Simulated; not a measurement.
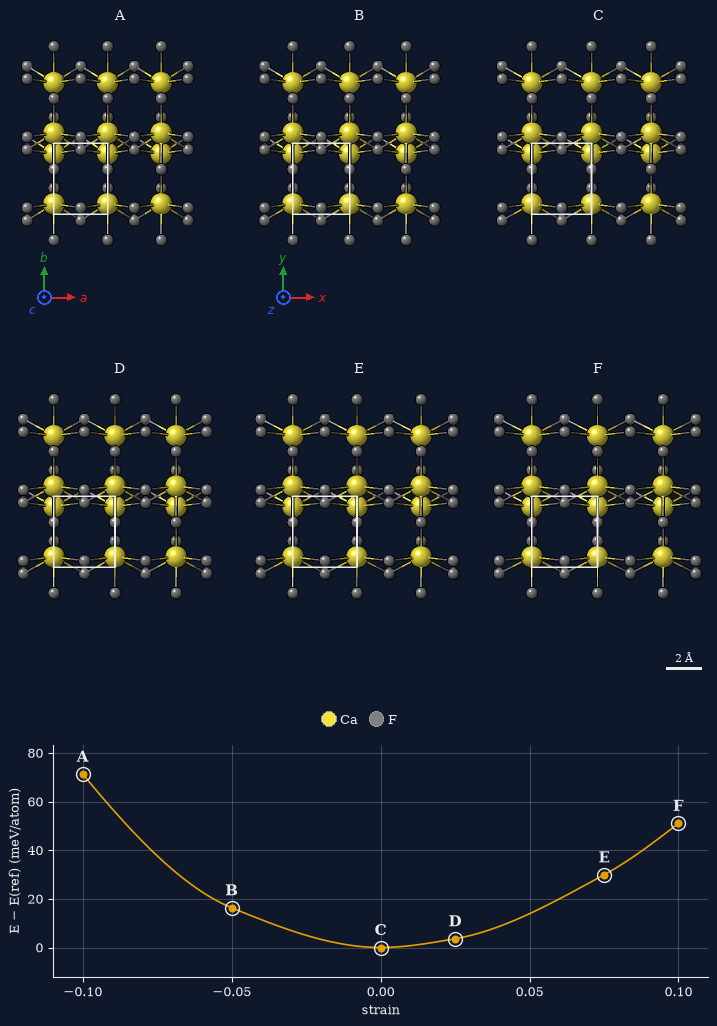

A scan of solid CaF2 (Pmc2_1): the cell is strained along x alone, with the atoms kept at their fractional coordinates. x, y and z are the Cartesian axes of the input. The lettered frames are marked on the plot. The picture is a ball-and-stick view of the cell of the calculation, repeated 2 × 2 × 1 with one cell outlined, seen along the c axis.

These are results of an electronic-structure code, DFT r2SCAN, scalar-relativistic, plane waves, PAW, not measurements. Set-up: plane-wave cutoff 500 eV; k-point mesh 8 × 6 × 4; occupations gaussian; smearing width 0.05 eV; no spin polarisation. Energies (free energies at the smearing named) are counted from the relaxed crystal.

**What does the scan show?**

Of the computed points the lowest is at the strain 0.00, 0.0 meV/atom. At the ends of the scan the energy is 71.3 meV/atom (−0.10) and 51.1 meV/atom (0.10). The distortion keeps the space group Pmc2_1. At the strain −0.10 the cell of the drawing goes a 3.473 → 3.125 Å.

The computed points:

```tsv
strain	E − E(ref) (meV/atom)
−0.100	71.3
−0.050	16.3
0.000	0.0
0.025	3.6
0.075	29.9
0.100	51.1
```

Timing: 6 of the runs behind this (r2SCAN single point; inputs of 6 atoms) needed 21 to 27 s of wall time each (median 23 s), on one thread of Intel Xeon Platinum 8488C (Sapphire Rapids). The hosts were shared, so the times are rough. The program was a development build.
